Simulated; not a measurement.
Geometry relaxation of Ti2Ni5Pt (part 1 of 3)

- system: Ti2Ni5Pt (I4/mmm, 8 atoms in the cell)
- method: DFT PBE, scalar-relativistic, plane waves, PAW, spin-polarised

The structure derives from an entry of the Crystallography Open Database. It belongs to a series of runs on one base structure; here: 5 of 6 Pt sites taken by Ni, cell and atoms relaxed. Figures and captions count atoms from 1; the log counts them from 0 in places.

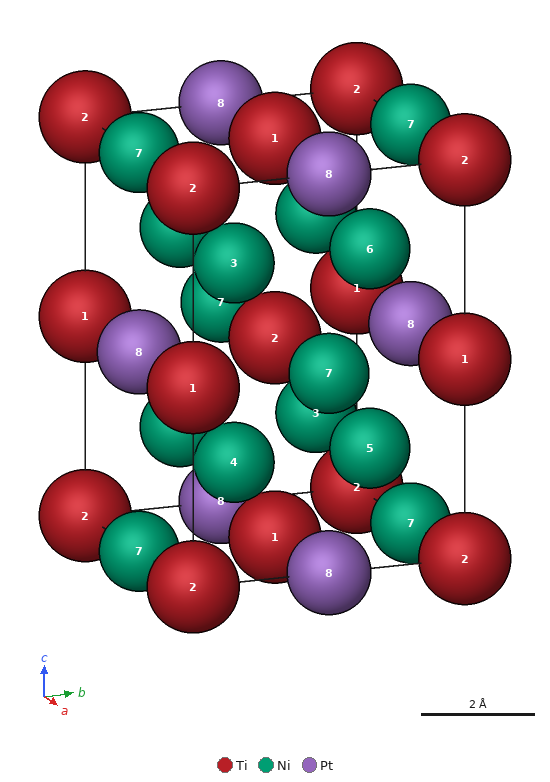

**Figure 1.** The starting structure (spheres-only view of the cell 2 times as large as that of the calculation, set on its symmetry axes, seen slightly off an axis; atoms are numbered from 1 in the order of the input).

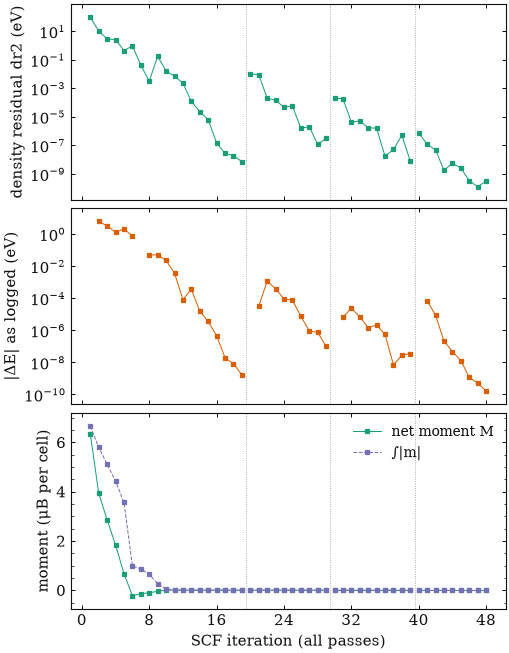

**Figure 2.** Convergence of the self-consistent field: density residual dr2, size of the energy change and magnetic moment against the SCF iteration. The dotted lines part the SCF passes of the relaxation: geometry steps, rejected trials and re-solves on a re-selected basis. The passes take 19, 10, 10 and 9 iterations. The net moment goes from 6.3 to 0.0 μB per cell, and ∫|m| falls to zero.

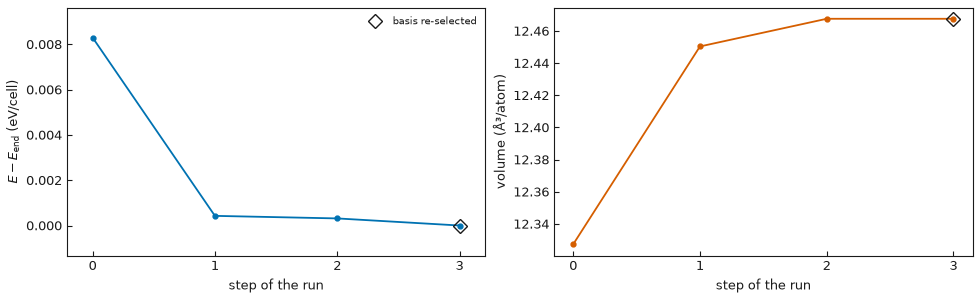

**Figure 3.** Progress of the relaxation, step by step (the first geometry is step 0 here and step 1 in the log). No atom moves by more than 0.005 Å relative to the cell. The energy falls by 8.0 meV per cell of the calculation in 2 geometry steps. All forces vanish by symmetry, so only the cell relaxes. Pressure: 2.31 GPa at the start and 0.00 GPa at the end. A last SCF at the same geometry on a re-selected plane-wave basis shifts the energy by −0.3 meV per cell of the calculation.

These pictures come from the run below.

### Input
```yaml
crystal:
  lattice:
    - [-3.6669859216, 3.6669859216, 0.0]
    - [0.0, 3.6669859216, -3.6669859216]
    - [-3.6669859216, 0.0, -3.6669859216]
  atoms:
    - { symbol: Ti, position: [0.5, 0.5, 0.5] }
    - { symbol: Ti, position: [0.0, 0.0, 0.0] }
    - { symbol: Ni, position: [0.0, 0.5, 0.0], spin: 2.0 }
    - { symbol: Ni, position: [0.5, 0.0, 0.5], spin: 2.0 }
    - { symbol: Ni, position: [0.5, 0.5, 0.0], spin: 2.0 }
    - { symbol: Ni, position: [0.0, 0.0, 0.5], spin: 2.0 }
    - { symbol: Ni, position: [0.5, 0.0, 0.0], spin: 2.0 }
    - { symbol: Pt, position: [0.0, 0.5, 0.5] }
basis:
  ecutwfc: 420
kpoints:
  mp_grid: { grid: [8, 8, 8] }
hamiltonian:
  xc: pbe
scf:
  occupations: { method: gaussian, width: 0.1 }
output:
  forces: true
  stress: true
  eigenvalues: true
  populations: true
magnetization:
  spin_polarized: true
relax:
  adjacent_minimum: "off"
  f_tol: 0.015
  max_steps: 60
  cell: { stress_tol: 0.15 }
```

Launched with:
```bash
dft run input.yaml --threads 1 --pin off --max-ram 2560MiB --backend cpu --events-out ev --progress --plain --runs-dir out
```

### What the program printed
```
Engine: dft, x86_64-unknown-linux-gnu
Pseudopotentials: kind: paw
Pseudopotential: Ti, paw, valence charge 12, recommended cutoff 420 eV (normal), Ti.paw
Pseudopotential: Ni, paw, valence charge 18, recommended cutoff 420 eV (normal), Ni.paw
Pseudopotential: Pt, paw, valence charge 18, recommended cutoff 420 eV (normal), Pt.paw
Functional definition: PBE
  parameter kappa = 0.804
  parameter beta = 0.06672455060314922
  exchange = pbe_x(kappa = kappa, mu = beta*pi^2/3)
  correlation = pbe_c(beta = beta)
Crystal: 8 atoms, lattice volume = 98.618 Å³
Basis set: ecut = 420 eV, 1917 PW (Γ), exchange–correlation on 72×72×72 points (8 copies of the dense FFT grid, shifted against one another)
Bands: 86, of which v1, the nominal top of the filled ones, is band 66 counted from 1 (65 counted from 0)
Symmetry: 16 space group operations
Space group: I4/mmm (ITA 139), of the structure as read, at distance tolerance 4.6e-5 Å
Magnetic group: BNS 139.531 (UNI 1191), of the structure as read, at distance tolerance 4.6e-5 Å
k-points: 59 of 512
Non-local potential: Ti, projectors of the file, l = 0: 3, l = 1: 2, l = 2: 3, l = 3: 1
Non-local potential: Ni, projectors of the file, l = 0: 3, l = 1: 2, l = 2: 3, l = 3: 1
Non-local potential: Pt, projectors of the file, l = 0: 3, l = 1: 2, l = 2: 2, l = 3: 1
PAW form: soft (Blöchl's): semilocal exchange-correlation on the pseudo side does not see the compensation charge
PAW one-centre angular grid: Ti, 590 points (default); XC on 64 Gauss nodes
PAW one-centre angular grid: Ni, 590 points (default); XC on 64 Gauss nodes
PAW one-centre angular grid: Pt, 590 points (default); XC on 64 Gauss nodes
Initial density: superposition of atomic densities (chi_scale 0.1, normalization cell, long waves kept (reshape's long-wave potential 0.00 eV rms))
Starting moments: Σ|m| = 10 μB on 5 of 8 sites
Initial wavefunctions: pseudopotential atomic-orbital guess
Functional: x = pbe(κ = 0.804, μ = 0.2195149727645171), c = pbe(β = 0.06672455060314922)
SCF iter   1: F=—  HF=-46723.991527 eV  |F-HF|=—  |Δ(HF+E_count)|=         —  Δρ=1.30e-1 (↑1.18e-1 ↓1.30e-1)  dr2=9.53e1  dr2_m=3.93e0  M=6.337 μB ∫|m|=6.655 μB  β_m=0.30  ethr=3.10e-3  ⟨swp⟩=4.6  Hψ=29635  notcnv=0  defer=171
Mixer restart at iter 1: flushing history
preconditioner: auto → Kerker (q_TF=auto, 2.864 Å⁻¹)  [metal: Δε(μ)=0.002 eV  Ē_g=7.258 eV  σ=0.100 eV  W_gap=0.01  n_scr=50 (ndim 8)  ℏωp=30.8 eV  f_vac=0.000  D(μ)=6.28/eV (n_scr^D=58)]
spin=Collinear: Kerker preconditioning applied to the charge; magnetization (m = ρ↑ − ρ↓) channel mixes plain (no charge-response kernel on spin).
SCF iter   2: F=—  HF=-46717.956223 eV  |F-HF|=—  |Δ(HF+E_count)|=    6.04e0  Δρ=9.58e-2 (↑7.08e-2 ↓9.58e-2)  dr2=1.02e1  dr2_m=5.00e0  M=3.930 μB ∫|m|=5.794 μB  β_m=0.37  ethr=3.10e-3  ⟨swp⟩=3.0  Hψ=18615  notcnv=0  defer=1163
SCF iter   3: F=—  HF=-46721.057258 eV  |F-HF|=—  |Δ(HF+E_count)|=    3.10e0  Δρ=7.17e-2 (↑5.75e-2 ↓7.17e-2)  dr2=2.81e0  dr2_m=3.50e0  M=2.851 μB ∫|m|=5.102 μB  β_m=0.18  ethr=3.10e-3  ⟨swp⟩=2.8  Hψ=15965  notcnv=0  defer=1218
SCF iter   4: F=—  HF=-46722.326539 eV  |F-HF|=—  |Δ(HF+E_count)|=    1.27e0  Δρ=7.32e-2 (↑4.81e-2 ↓7.32e-2)  dr2=2.60e0  dr2_m=3.12e0  M=1.834 μB ∫|m|=4.429 μB  β_m=0.17  ethr=2.13e-3  ⟨swp⟩=2.0  Hψ=11963  notcnv=0  defer=1209
SCF iter   5: F=—  HF=-46724.347814 eV  |F-HF|=—  |Δ(HF+E_count)|=    2.02e0  Δρ=6.04e-2 (↑6.04e-2 ↓4.23e-2)  dr2=4.30e-1  dr2_m=2.25e0  M=0.669 μB ∫|m|=3.559 μB  β_m=0.32  ethr=1.97e-3  ⟨swp⟩=2.9  Hψ=15441  notcnv=0  defer=1219
SCF iter   6: F=—  HF=-46725.100196 eV  |F-HF|=—  |Δ(HF+E_count)|=   7.52e-1  Δρ=2.57e-2 (↑2.57e-2 ↓1.72e-2)  dr2=9.36e-1  dr2_m=1.25e-1  M=-0.224 μB ∫|m|=0.977 μB  β_m=0.47  ethr=3.26e-4  ⟨swp⟩=2.5  Hψ=17893  notcnv=0  defer=1195
SCF iter   7: F=—  HF=-46725.278921 eV  |F-HF|=—  |Δ(HF+E_count)|=         —  Δρ=1.39e-2 (↑1.39e-2 ↓6.86e-3)  dr2=4.14e-2  dr2_m=9.09e-2  M=-0.145 μB ∫|m|=0.864 μB  β_m=0.47  ethr=3.26e-4  ⟨swp⟩=2.1  Hψ=15060  notcnv=0  defer=1228
Mixer restart at iter 7: flushing history
SCF iter   8: F=—  HF=-46725.325922 eV  |F-HF|=—  |Δ(HF+E_count)|=   4.70e-2  Δρ=8.61e-3 (↑8.61e-3 ↓7.59e-3)  dr2=3.15e-3  dr2_m=5.83e-2  M=-0.106 μB ∫|m|=0.646 μB  β_m=0.74  ethr=3.14e-5  ⟨swp⟩=2.5  Hψ=16217  notcnv=0  defer=1197
SCF iter   9: F=—  HF=-46725.377015 eV  |F-HF|=—  |Δ(HF+E_count)|=   5.11e-2  Δρ=1.12e-2 (↑1.12e-2 ↓4.43e-3)  dr2=1.74e-1  dr2_m=1.14e-2  M=-0.044 μB ∫|m|=0.257 μB  β_m=0.74  ethr=2.38e-6  ⟨swp⟩=2.2  Hψ=19218  notcnv=0  defer=1197
SCF iter  10: F=—  HF=-46725.354806 eV  |F-HF|=—  |Δ(HF+E_count)|=   2.22e-2  Δρ=2.98e-3 (↑2.98e-3 ↓2.68e-3)  dr2=1.58e-2  dr2_m=6.66e-4  M=0.008 μB ∫|m|=0.052 μB  β_m=0.85  ethr=2.38e-6  ⟨swp⟩=2.9  Hψ=20743  notcnv=0  defer=1197
SCF iter  11: F=—  HF=-46725.358393 eV  |F-HF|=—  |Δ(HF+E_count)|=   3.59e-3  Δρ=1.60e-3 (↑1.33e-3 ↓1.60e-3)  dr2=7.35e-3  dr2_m=4.26e-5  M=-0.002 μB ∫|m|=0.011 μB  β_m=0.92  ethr=2.38e-6  ⟨swp⟩=2.0  Hψ=17165  notcnv=0  defer=1170
SCF iter  12: F=—  HF=-46725.358475 eV  |F-HF|=—  |Δ(HF+E_count)|=   8.20e-5  Δρ=9.85e-4 (↑8.28e-4 ↓9.85e-4)  dr2=2.23e-3  dr2_m=1.80e-5  M=-0.002 μB ∫|m|=0.012 μB  β_m=0.76  ethr=2.38e-6  ⟨swp⟩=1.4  Hψ=10249  notcnv=0  defer=1170
SCF iter  13: F=—  HF=-46725.358120 eV  |F-HF|=—  |Δ(HF+E_count)|=   3.55e-4  Δρ=2.37e-4 (↑1.98e-4 ↓2.37e-4)  dr2=1.21e-4  dr2_m=1.34e-6  M=-0.000 μB ∫|m|=0.002 μB  β_m=0.60  ethr=1.69e-6  ⟨swp⟩=2.0  Hψ=12870  notcnv=0  defer=1170
SCF iter  14: F=—  HF=-46725.358104 eV  |F-HF|=—  |Δ(HF+E_count)|=   1.52e-5  Δρ=1.12e-4 (↑1.12e-4 ↓1.02e-4)  dr2=2.32e-5  dr2_m=1.17e-6  M=-0.000 μB ∫|m|=0.002 μB  β_m=0.73  ethr=9.20e-8  ⟨swp⟩=2.0  Hψ=17390  notcnv=0  defer=1170
SCF iter  15: F=—  HF=-46725.358108 eV  |F-HF|=—  |Δ(HF+E_count)|=   3.51e-6  Δρ=5.56e-5 (↑5.29e-5 ↓5.56e-5)  dr2=6.27e-6  dr2_m=2.61e-7  M=-0.000 μB ∫|m|=0.001 μB  β_m=0.83  ethr=1.76e-8  ⟨swp⟩=2.0  Hψ=12245  notcnv=0  defer=1170
SCF iter  16: F=—  HF=-46725.358107 eV  |F-HF|=—  |Δ(HF+E_count)|=   4.59e-7  Δρ=1.14e-5 (↑1.14e-5 ↓6.30e-6)  dr2=1.47e-7  dr2_m=3.64e-8  M=-0.000 μB ∫|m|=0.000 μB  β_m=0.86  ethr=4.75e-9  ⟨swp⟩=2.0  Hψ=13006  notcnv=0  defer=1170
SCF iter  17: F=—  HF=-46725.358107 eV  |F-HF|=—  |Δ(HF+E_count)|=   1.91e-8  Δρ=4.85e-6 (↑2.02e-6 ↓4.85e-6)  dr2=2.69e-8  dr2_m=5.14e-9  M=-0.000 μB ∫|m|=0.000 μB  β_m=0.93  ethr=1.12e-10  ⟨swp⟩=2.0  Hψ=13976  notcnv=0  defer=1170
SCF iter  18: F=—  HF=-46725.358107 eV  |F-HF|=—  |Δ(HF+E_count)|=   8.40e-9  Δρ=2.64e-6 (↑2.44e-6 ↓2.64e-6)  dr2=1.92e-8  dr2_m=4.84e-11  M=-0.000 μB ∫|m|=0.000 μB  β_m=0.85  ethr=2.03e-11  ⟨swp⟩=1.7  Hψ=11113  notcnv=0  defer=1170
SCF iter  19: F=-46725.358107 eV  HF=-46725.358107 eV  |F-HF|=7.07e-9  |Δ(HF+E_count)|=   1.67e-9  Δρ=1.47e-6 (↑1.47e-6 ↓1.41e-6)  dr2=7.16e-9  dr2_m=2.54e-12  M=-0.000 μB ∫|m|=0.000 μB  ethr=1.45e-11  ⟨swp⟩=8.6  Hψ=43924  notcnv=0
WARN: the starting moments were not kept: the SCF closed with an absolute magnetisation of 4.5e-6 μB, where they sum to 10 μB in size (5 sites). That is at most 0.1 of that sum. Measured as dr2_m measures the in/out step, that magnetisation stands 2.9e-12 eV from none, at or under the dr2_threshold of 1.0e-7 eV: it is no larger than a step whose dr2_m would equal this threshold. The system may hold no moment; this SCF shows only that its start led to no more than that. To try another start: raise the starting moments (crystal.atoms[].spin, magnetization.per_species, magnetization.initial_magnetization, or on a non-collinear deck that types none of these the spinor_matrix: blocks that start its atoms; where the total moment is fixed, keep their sum and leave initial_magnetization as it is; typed ones take the place of any that the run laid by itself, positive ones on a crystal's lanthanoids without a Hubbard term where scf.initial_density.shell_occupations: [] is typed) or, if the notice of its spin-set hold's release reads "site moments contracting" or "site moments show no strong build", lengthen the hold (scf.mixing.spin_hold: { on: { confirm: 4 } }). Each may lead to a state that holds a moment. A second SCF, from the converged charge density, with the starting moments and any scf.initial_density.shell_occupations laid on it anew, would have followed, and was not run: the deck does not ask for one (magnetization.retry_lost_moments is false, the default). To let it run, set magnetization.retry_lost_moments: true and run the deck again, where that key's refused combinations let it; where memory then withholds it, that run's warning says so.
SCF 1 converged in 19 iterations: F = -46725.358107 eV  dr2 = 7.16e-9
  greatest PAW one-centre occupation: 1.000 electrons in one spin orbital (limit 2), on the Ni atom at site 4 (counted from 0), in its partial waves of l = 1
relax step   1: F+E_penalty+E_count = -46725.35810737 eV  Δ(F+E_penalty+E_count) = +0.000e0 eV  max|allowed force component| = 3.195e-29 eV/Å  Δτ_max = 0.0000 Å  P = +2.311 GPa  Ω = 98.618 Å³  (19 SCF iters, dr2 threshold 1.00e-7 eV, accepted)
Crystal: 8 atoms, lattice volume = 99.603 Å³
Initial density: handed on by an earlier stage of this run
Starting moments: Σ|m| = 10 μB on 5 of 8 sites; this step starts from the density that it was given
Initial wavefunctions: those handed on with the density
iter 1 solved again at ethr=7.68e-6 eV; its pass at ethr=3.10e-3 eV (dr2=1.01e-2 eV) is discarded
SCF iter   1: F=—  HF=-46725.366518 eV  |F-HF|=—  |Δ(HF+E_count)|=         —  Δρ=2.27e-3 (↑2.27e-3 ↓1.32e-3)  dr2=9.96e-3  dr2_m=1.51e-3  M=-0.003 μB ∫|m|=0.008 μB  β_m=0.65  ethr=7.68e-6  ⟨swp⟩=2.0  Hψ=39062  notcnv=0
preconditioner: auto → Kerker (q_TF=auto, 2.164 Å⁻¹)  [metal: Δε(μ)=0.060 eV  Ē_g=6.961 eV  σ=0.100 eV  W_gap=0.33  n_scr=14 (ndim 8)  ℏωp=30.7 eV  f_vac=0.000  D(μ)=1.96/eV (n_scr^D=14)]
spin=Collinear: Kerker preconditioning applied to the charge; magnetization (m = ρ↑ − ρ↓) channel mixes plain (no charge-response kernel on spin).
SCF iter   2: F=—  HF=-46725.366549 eV  |F-HF|=—  |Δ(HF+E_count)|=   3.15e-5  Δρ=1.72e-3 (↑1.32e-3 ↓1.72e-3)  dr2=8.98e-3  dr2_m=2.02e-4  M=-0.001 μB ∫|m|=0.004 μB  β_m=0.35  ethr=7.55e-6  ⟨swp⟩=2.0  Hψ=14213  notcnv=0
SCF iter   3: F=—  HF=-46725.365419 eV  |F-HF|=—  |Δ(HF+E_count)|=   1.13e-3  Δρ=6.08e-4 (↑6.08e-4 ↓5.50e-4)  dr2=2.05e-4  dr2_m=2.74e-4  M=-0.001 μB ∫|m|=0.004 μB  β_m=0.51  ethr=6.80e-6  ⟨swp⟩=2.7  Hψ=14095  notcnv=0
SCF iter   4: F=—  HF=-46725.365807 eV  |F-HF|=—  |Δ(HF+E_count)|=   3.87e-4  Δρ=2.54e-4 (↑1.49e-4 ↓2.54e-4)  dr2=1.46e-4  dr2_m=5.74e-6  M=-0.000 μB ∫|m|=0.001 μB  β_m=0.53  ethr=1.55e-7  ⟨swp⟩=2.2  Hψ=15388  notcnv=0
SCF iter   5: F=—  HF=-46725.365897 eV  |F-HF|=—  |Δ(HF+E_count)|=   9.00e-5  Δρ=1.02e-4 (↑7.89e-5 ↓1.02e-4)  dr2=4.68e-5  dr2_m=2.99e-7  M=0.000 μB ∫|m|=0.001 μB  β_m=0.76  ethr=1.11e-7  ⟨swp⟩=2.0  Hψ=12988  notcnv=0
SCF iter   6: F=—  HF=-46725.365971 eV  |F-HF|=—  |Δ(HF+E_count)|=   7.47e-5  Δρ=1.41e-4 (↑1.41e-4 ↓1.40e-4)  dr2=5.84e-5  dr2_m=1.08e-8  M=0.000 μB ∫|m|=0.000 μB  β_m=0.76  ethr=3.55e-8  ⟨swp⟩=2.0  Hψ=14959  notcnv=0
SCF iter   7: F=—  HF=-46725.365979 eV  |F-HF|=—  |Δ(HF+E_count)|=   7.35e-6  Δρ=2.23e-5 (↑2.23e-5 ↓2.15e-5)  dr2=1.58e-6  dr2_m=3.86e-9  M=0.000 μB ∫|m|=0.000 μB  β_m=0.85  ethr=3.55e-8  ⟨swp⟩=2.0  Hψ=16398  notcnv=0
SCF iter   8: F=—  HF=-46725.365980 eV  |F-HF|=—  |Δ(HF+E_count)|=   9.15e-7  Δρ=3.16e-5 (↑3.16e-5 ↓3.12e-5)  dr2=2.03e-6  dr2_m=5.43e-10  M=0.000 μB ∫|m|=0.000 μB  β_m=0.85  ethr=1.20e-9  ⟨swp⟩=2.1  Hψ=17698  notcnv=0
SCF iter   9: F=—  HF=-46725.365979 eV  |F-HF|=—  |Δ(HF+E_count)|=   7.33e-7  Δρ=5.41e-6 (↑5.19e-6 ↓5.41e-6)  dr2=1.17e-7  dr2_m=6.42e-11  M=0.000 μB ∫|m|=0.000 μB  β_m=0.92  ethr=1.20e-9  ⟨swp⟩=2.0  Hψ=16304  notcnv=0
SCF iter  10: F=-46725.365979 eV  HF=-46725.365979 eV  |F-HF|=2.97e-7  |Δ(HF+E_count)|=   1.00e-7  Δρ=9.52e-6 (↑9.42e-6 ↓9.52e-6)  dr2=3.14e-7  dr2_m=1.32e-11  M=0.000 μB ∫|m|=0.000 μB  ethr=8.85e-11  ⟨swp⟩=2.0  Hψ=27935  notcnv=0
the starting moments were not kept: the SCF closed with an absolute magnetisation of 6.5e-6 μB, where they sum to 10 μB in size (5 sites). That is at most 0.1 of that sum. Measured as dr2_m measures the in/out step, that magnetisation stands 7.4e-12 eV from none, at or under the dr2_threshold of 8.0e-7 eV: it is no larger than a step whose dr2_m would equal this threshold.
SCF 2 converged in 10 iterations: F = -46725.365979 eV  dr2 = 3.14e-7
  greatest PAW one-centre occupation: 1.000 electrons in one spin orbital (limit 2), on the Ni atom at site 3 (counted from 0), in its partial waves of l = 1
relax step   2: F+E_penalty+E_count = -46725.36597862 eV  Δ(F+E_penalty+E_count) = -7.871e-3 eV  max|allowed force component| = 2.672e-29 eV/Å  Δτ_max = 0.0000 Å  P = +0.278 GPa  Ω = 99.603 Å³  energy of the carried Pulay correction = -2.995e-4 eV  (10 SCF iters, dr2 threshold 8.00e-7 eV, accepted)
Crystal: 8 atoms, lattice volume = 99.740 Å³
iter 1 solved again at ethr=1.49e-7 eV; its pass at ethr=3.10e-3 eV (dr2=1.97e-4 eV) is discarded
```

Cost: the PBE cell relaxation behind this (8 atoms in its input) needed 3.5 min of wall time on one thread of Intel Xeon 6975P-C (Granite Rapids), with a peak memory of 1 GiB. The host was shared, so the time is rough. The program was a development build.
